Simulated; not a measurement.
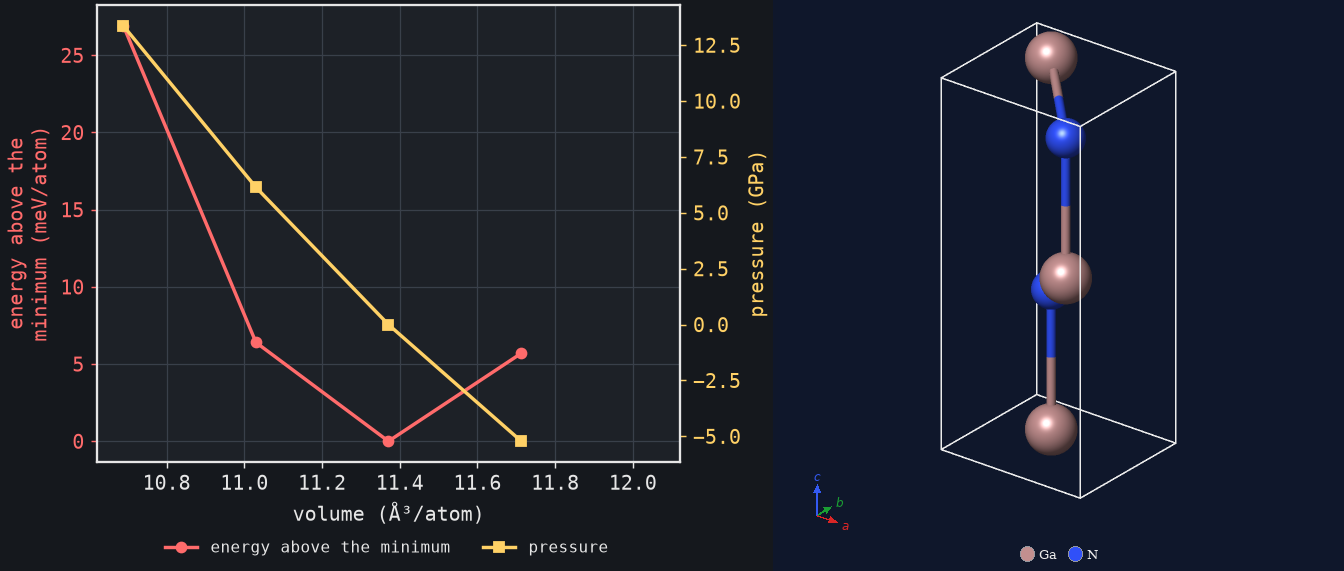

The plot gives the computed energy above the minimum and pressure against volume for GaN, space group P6_3mc (No. 186). The conventional cell is drawn beside the plot.

The given structure:
```cif
data_structure
_symmetry_space_group_name_H-M 'P 1'
_symmetry_Int_Tables_number 1
_cell_length_a 3.1826
_cell_length_b 3.1826
_cell_length_c 5.1854
_cell_angle_alpha 90.000
_cell_angle_beta 90.000
_cell_angle_gamma 120.000
_cell_volume 45.49
loop_
_atom_site_label
_atom_site_type_symbol
_atom_site_fract_x
_atom_site_fract_y
_atom_site_fract_z
_atom_site_occupancy
Ga1 Ga 0.33333 0.66667 0.99919 1
Ga2 Ga 0.66667 0.33333 0.49919 1
N1 N 0.33333 0.66667 0.37581 1
N2 N 0.66667 0.33333 0.87581 1
```

How it was computed, with an electronic-structure code: third-order Birch-Murnaghan fit to density functional energies at scaled volumes of the given relaxed cell, shape and atoms relaxed at each volume (as far as symmetry leaves them free); energies count from the fitted minimum; plane waves with PAW datasets, Γ-centred k mesh. Level: PBEsol, no spin polarisation.

```
       setting     value
   wave cutoff    420 eV
        k mesh   12×12×6
   occupations  Gaussian
smearing width   0.02 eV
```

The point at volume 12.054 Å³/atom is left out of the plot. What does the calculation give there?

```
volume (Å³/atom)  energy above the minimum (meV/atom)  pressure (GPa)
          12.054                                 21.7           -9.66
```

Wall time of the runs with 4 atoms in the input, where recorded: PBEsol cell relaxation, 16 s on 4 threads of Intel Xeon Platinum 8259CL (Skylake/Cascade Lake); PBEsol fixed-volume relaxation (4 runs), 25 to 36 s each on one thread of Arm Neoverse N1. This isn't a like-for-like benchmark. The hosts were shared, so the times are rough. The program was a development build.
